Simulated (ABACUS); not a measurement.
**WSi2: single-point calculation at one volume of an equation of state (part 1 of 2)**

System: WSi2 (3 atoms in the cell).
Method: Kohn-Sham DFT of a periodic cell, PBE, PseudoDojo NC SR 0.4.1 PBE standard, no spin polarisation (ABACUS 3.10.1).

The structure derives from an entry of the Crystallography Open Database. It belongs to a series of runs on one base structure; here: volume scaled by 0.96.

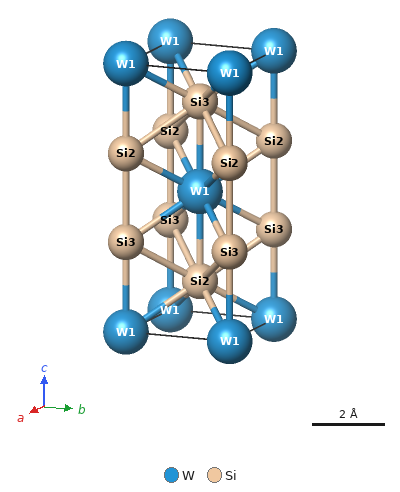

Fig. 1: The structure (ball-and-stick view of the cell 2 times as large as that of the calculation, set on its symmetry axes, seen slightly off an axis; atoms are numbered from 1 in the order of the input).

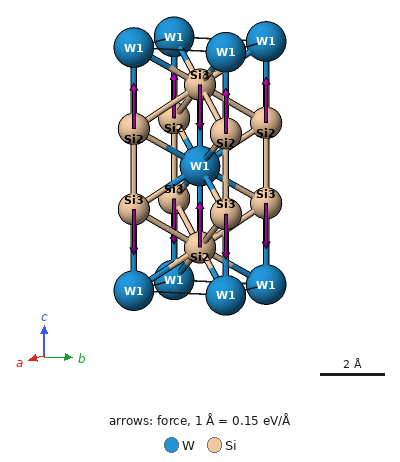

Fig. 2: Forces on the atoms as pink arrows (ball-and-stick view of the cell 2 times as large as that of the calculation, set on its symmetry axes, seen slightly off an axis; atoms are numbered from 1 in the order of the input). The largest act on Si2, Si3 (0.22 eV/Å). The geometry is not a stationary point of this energy.

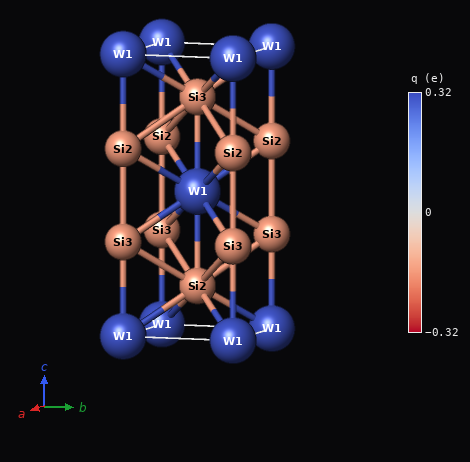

Fig. 3: Mulliken charges, as the colour of each atom (ball-and-stick view of the cell 2 times as large as that of the calculation, set on its symmetry axes, seen slightly off an axis; atoms are numbered from 1 in the order of the input). By element: W +0.31 and Si −0.15 e.

These pictures come from the run below.

**The input**
```
INPUT_PARAMETERS
suffix              Si2W
calculation         scf
basis_type          lcao
pseudo_dir          ./
orbital_dir         ./
symmetry            1
dft_functional      pbe
ecutwfc             100
pseudo_rcut         10
nspin               1
nbands              15
ks_solver           genelpa
smearing_method     fd
smearing_sigma      0.00367493
scf_thr             1e-07
scf_nmax            100
mixing_type         broyden
mixing_beta         0.7
cal_force           1
cal_stress          1
out_mul             1
```

**File STRU**
```
ATOMIC_SPECIES
W 183.8400 W.upf
Si 28.0850 Si.upf

NUMERICAL_ORBITAL
W_confined-atom_7au_3s2p2d1f.orb
Si_confined-atom_7au_2s2p1d.orb

LATTICE_CONSTANT
1.8897261246

LATTICE_VECTORS
-1.5851824729 1.5851824729 3.8620387842
1.5851824729 -1.5851824729 3.8620387842
1.5851824729 1.5851824729 -3.8620387842

ATOMIC_POSITIONS
Direct

W
0.0
1
0.0000000000 0.0000000000 0.0000000000 1 1 1

Si
0.0
2
0.6653000000 0.6653000000 0.0000000000 1 1 1
0.3347000000 0.3347000000 0.0000000000 1 1 1
```

**File KPT**
```
K_POINTS
0
Gamma
12 12 12 0 0 0
```

Run as:
```bash
OMP_NUM_THREADS=1 mpirun -np 4 abacus > log
```

**Output**
```
ABACUS v3.10.1

               Atomic-orbital Based Ab-initio Computation at UStc

 ------------------------------------------------------------------------------------

 READING GENERAL INFORMATION
                           global_out_dir = OUT.Si2W/
                           global_in_card = INPUT
                               pseudo_dir = ./
                              orbital_dir = ./
                                    DSIZE = 4
                                    GSIZE = 1

 READING UNITCELL INFORMATION
                                    ntype = 2
                  lattice constant (Bohr) = 1.88973
              lattice constant (Angstrom) = 1

 READING ATOM TYPE 1
                               atom label = W
                      L=0, number of zeta = 3
                      L=1, number of zeta = 2
                      L=2, number of zeta = 2
                      L=3, number of zeta = 1
             number of atom for this type = 1

 READING ATOM TYPE 2
                               atom label = Si
                      L=0, number of zeta = 2
                      L=1, number of zeta = 2
                      L=2, number of zeta = 1
             number of atom for this type = 2

                        TOTAL ATOM NUMBER = 3
DIRECT COORDINATES
    atom                   x                   y                   z     mag                  vx                  vy                  vz
taud_W1            0.0000000000        0.0000000000        0.0000000000  0.0000        0.0000000000        0.0000000000        0.0000000000
taud_Si1            0.6653000000        0.6653000000        0.0000000000  0.0000        0.0000000000        0.0000000000        0.0000000000
taud_Si2            0.3347000000        0.3347000000        0.0000000000  0.0000        0.0000000000        0.0000000000        0.0000000000

                          Volume (Bohr^3) = 261.958
                             Volume (A^3) = 38.8181

 Lattice vectors: (Cartesian coordinate: in unit of a_0)
             -1.58518            +1.58518            +3.86204
             +1.58518            -1.58518            +3.86204
             +1.58518            +1.58518            -3.86204
 Reciprocal vectors: (Cartesian coordinate: in unit of 2 pi/a_0)
                   +0           +0.315421           +0.129465
            +0.315421                  +0           +0.129465
            +0.315421           +0.315421                  +0
 The esolver type has been set to : ksdft_lcao

                PAO radial cut off (Bohr) = 10

 Read in pseudopotential file is W.upf
                     pseudopotential type = NC
          exchange-correlation functional = PBE
                 nonlocal core correction = 1
                        valence electrons = 14
                                     lmax = 3
                           number of zeta = 4
                     number of projectors = 8
                           L of projector = 0
                           L of projector = 0
                           L of projector = 1
                           L of projector = 1
                           L of projector = 2
                           L of projector = 2
                           L of projector = 3
                           L of projector = 3
                PAO radial cut off (Bohr) = 10

 Read in pseudopotential file is Si.upf
                     pseudopotential type = NC
          exchange-correlation functional = PBE
                 nonlocal core correction = 1
                        valence electrons = 4
                                     lmax = 2
                           number of zeta = 2
                     number of projectors = 6
                           L of projector = 0
                           L of projector = 0
                           L of projector = 1
                           L of projector = 1
                           L of projector = 2
                           L of projector = 2
     initial pseudo atomic orbital number = 18

 SETUP THE ELECTRONS NUMBER
             electron number of element W = 14
       total electron number of element W = 14
            electron number of element Si = 4
      total electron number of element Si = 8
            AUTOSET number of electrons:  = 22
                           occupied bands = 11
                                   NLOCAL = 52
                                   NBANDS = 15
                                   NBANDS = 15
                                   NLOCAL = 52

%%%%%%%%%%%%%%%%%%%%%%%%%%%%%%%%%%%%%%%%%%%%%%%%%%%%%%%%%%%%%%%%%%%%%%%%%%%%%%%%%%%%%%%%%%%%%%%%%%%%%%%%%%
 Warning: the number of valence electrons in pseudopotential > 6 for W: [Xe] 4f14 5d4 6s2
 Pseudopotentials with additional electrons can yield (more) accurate outcomes, but may be less efficient.
 If you're confident that your chosen pseudopotential is appropriate, you can safely ignore this warning.
%%%%%%%%%%%%%%%%%%%%%%%%%%%%%%%%%%%%%%%%%%%%%%%%%%%%%%%%%%%%%%%%%%%%%%%%%%%%%%%%%%%%%%%%%%%%%%%%%%%%%%%%%%

 SETUP THE PLANE WAVE BASIS
 energy cutoff for charge/potential (unit:Ry) = 400
            fft grid for charge/potential = [ 54, 54, 54 ]
                        fft grid division = [ 2, 2, 2 ]
        big fft grid for charge/potential = [ 27, 27, 27 ]
                                     nbxx = 5103
                                     nrxx = 40824

 SETUP PLANE WAVES FOR CHARGE/POTENTIAL
                    number of plane waves = 35279
                         number of sticks = 1957

 PARALLEL PW FOR CHARGE/POTENTIAL
     PROC   COLUMNS(POT)             PW
        1            489           8820
        2            490           8820
        3            489           8820
        4            489           8819
 --------------- sum -------------------
        4           1957          35279
                            number of |g| = 1909
                                  max |g| = 36.1771
                                  min |g| = 0.0670451

----------- Double Check Mixing Parameters Begin ------------
mixing_type: broyden
mixing_beta: 0.7
mixing_gg0: 1
mixing_gg0_min: 0.1
mixing_ndim: 8
----------- Double Check Mixing Parameters End ------------

 LATTICE VECTORS: (CARTESIAN COORDINATE: IN UNIT OF A0)
             -1.58518            +1.58518            +3.86204
             +1.58518            -1.58518            +3.86204
             +1.58518            +1.58518            -3.86204
                       right hand lattice = 1
                                   NORM_A = 4.46553
                                   NORM_B = 4.46553
                                   NORM_C = 4.46553
                           ALPHA (DEGREE) = 138.415
                           BETA  (DEGREE) = 138.415
                           GAMMA (DEGREE) = 60.2675

 The lattice vectors have been changed (STRU_SIMPLE.cif)

(for optimal symmetric configuration:)
                             BRAVAIS TYPE = 6
                     BRAVAIS LATTICE NAME = 06. Tetrogonal I (body-centered)
                                    ibrav = 6
                                    IBRAV = 6
                                  BRAVAIS = BODY CENTERED TETROGONAL CELL
                       LATTICE CONSTANT A = 3.17036
                                C/A RATIO = 2.43634
Original cell was already a primitive cell.
                        ROTATION MATRICES = 16
              PURE POINT GROUP OPERATIONS = 16
                   SPACE GROUP OPERATIONS = 16
                              POINT GROUP = D_4h
               POINT GROUP IN SPACE GROUP = D_4h

 SETUP K-POINTS
                                    nspin = 1
                   Input type of k points = Monkhorst-Pack(Gamma)
                                   nkstot = 1728
                       right hand lattice = 1
(for reciprocal lattice: )
                             BRAVAIS TYPE = 6
                     BRAVAIS LATTICE NAME = 06. Tetrogonal I (body-centered)
                                    ibrav = 6
                       right hand lattice = 1
(for k-lattice: )
                             BRAVAIS TYPE = 6
                     BRAVAIS LATTICE NAME = 06. Tetrogonal I (body-centered)
                                    ibrav = 6
                       right hand lattice = 1
                        ROTATION MATRICES = 16
                               nkstot_ibz = 163
K-POINTS REDUCTION ACCORDING TO SYMMETRY
     IBZ    DIRECT_X    DIRECT_Y    DIRECT_Z  WEIGHT  ibz2bz
       1  0.00000000  0.00000000  0.00000000  0.0006       0
       2 -0.08333333  0.00000000  0.08333333  0.0046       1
       3 -0.16666667  0.00000000  0.16666667  0.0046       2
       4 -0.25000000  0.00000000  0.25000000  0.0046       3
       5 -0.33333333  0.00000000  0.33333333  0.0046       4
       6 -0.41666667  0.00000000  0.41666667  0.0046       5
       7  0.50000000  0.00000000  0.50000000  0.0023       6
       8  0.08333333  0.08333333 -0.16666667  0.0046      13
       9 -0.08333333 -0.16666667  0.25000000  0.0093      14
      10 -0.08333333 -0.25000000  0.33333333  0.0093      15
      11 -0.08333333 -0.33333333  0.41666667  0.0093      16
      12  0.41666667  0.08333333  0.50000000  0.0093      17
      13  0.50000000  0.08333333  0.41666667  0.0093      18
      14 -0.08333333  0.41666667 -0.33333333  0.0093      19
      15 -0.08333333  0.33333333 -0.25000000  0.0093      20
      16 -0.08333333  0.25000000 -0.16666667  0.0093      21
      17 -0.16666667  0.08333333  0.08333333  0.0093      22
      18 -0.08333333  0.08333333  0.00000000  0.0023      23
      19 -0.16666667 -0.16666667  0.33333333  0.0046      26
      20 -0.16666667 -0.25000000  0.41666667  0.0093      27
      21  0.33333333  0.16666667  0.50000000  0.0093      28
      22  0.41666667  0.16666667  0.41666667  0.0093      29
      23  0.50000000  0.16666667  0.33333333  0.0093      30
      24 -0.16666667  0.41666667 -0.25000000  0.0093      31
      25 -0.33333333  0.16666667  0.16666667  0.0093      32
      26 -0.16666667  0.25000000 -0.08333333  0.0093      33
      27 -0.16666667  0.16666667  0.00000000  0.0023      34
      28  0.25000000  0.25000000  0.50000000  0.0046      39
      29  0.33333333  0.25000000  0.41666667  0.0093      40
      30  0.41666667  0.25000000  0.33333333  0.0093      41
[... 133 further k points ...]

                               nkstot now = 163
[... K-POINTS DIRECT COORDINATES: 163 rows ...]

           k-point number in this process = 163
       minimum distributed K point number = 163
[... stars of the k points ...]

[... K-POINTS CARTESIAN COORDINATES: 163 rows ...]

[... K-POINTS DIRECT COORDINATES: 163 rows ...]

 SETUP PLANE WAVES FOR WAVE FUNCTIONS
     energy cutoff for wavefunc (unit:Ry) = 100
              fft grid for wave functions = [ 54, 54, 54 ]
                    number of plane waves = 6723
                         number of sticks = 649

 PARALLEL PW FOR WAVE FUNCTIONS
     PROC   COLUMNS(POT)             PW
        1            163           1682
        2            162           1680
        3            162           1681
        4            162           1680
 --------------- sum -------------------
        4            649           6723

 SET NONLOCAL PSEUDOPOTENTIAL PROJECTORS
 SET NONLOCAL PSEUDOPOTENTIAL PROJECTORS
 max number of nonlocal projetors among all species is 8

 -------------------------------------------
 SELF-CONSISTENT
 -------------------------------------------

 SETUP SEARCHING RADIUS FOR PROGRAM TO SEARCH ADJACENT ATOMS
                  longest orb rcut (Bohr) = 7
   longest nonlocal projector rcut (Bohr) = 2.06
                     search radius (Bohr) = 18.1
              searching radius is (Bohr)) = 18.1
         searching radius unit is (Bohr)) = 1.89
                         PeriodicBoundary = 1
                        Radius(unit:lat0) = 9.59
                                   glayer = [ 5, 5, 6 ]
                             glayer_minus = [ 4, 4, 5 ]

Find the coordinate range of the input atom(unit:lat0).
                                  min_tau = [ -20.6, -20.6, -50.2 ]
                                  max_tau = [ 20.6, 20.6, 55.3 ]
                                BoxNumber = [ 9, 9, 11 ]

 SETUP EXTENDED REAL SPACE GRID FOR GRID INTEGRATION
                          real space grid = [ 54, 54, 54 ]
                 big cell numbers in grid = [ 27, 27, 27 ]
             meshcell numbers in big cell = [ 2, 2, 2 ]
                        extended fft grid = [ 35, 35, 45 ]
                dimension of extened grid = [ 98, 98, 118 ]
                            UnitCellTotal = 125
              Atom number in sub-FFT-grid = 3
    Local orbitals number in sub-FFT-grid = 52
                                ParaV.nnr = 45214
                                 init_chg = atomic

 LCAO ALGORITHM --------------- ION=   1  ELEC=   1--------------------------------

 Density error is 0.0578320804419
----------------------------------------------------------
     Energy           Rydberg                 eV
----------------------------------------------------------
 E_KohnSham     -168.6745239723      -2294.9346334611
 E_Harris       -168.9894013708      -2299.2187602519
 E_Fermi        1.3007348115         17.6974050240
----------------------------------------------------------

 LCAO ALGORITHM --------------- ION=   1  ELEC=   2--------------------------------

 Density error is 0.0171529396247
----------------------------------------------------------
     Energy           Rydberg                 eV
----------------------------------------------------------
 E_KohnSham     -168.6752293668      -2294.9442308457
 E_Harris       -168.6015071413      -2293.9411885098
 E_Fermi        1.2925368643         17.5858662293
----------------------------------------------------------

 LCAO ALGORITHM --------------- ION=   1  ELEC=   3--------------------------------

 Density error is 0.00442504624798
----------------------------------------------------------
     Energy           Rydberg                 eV
```
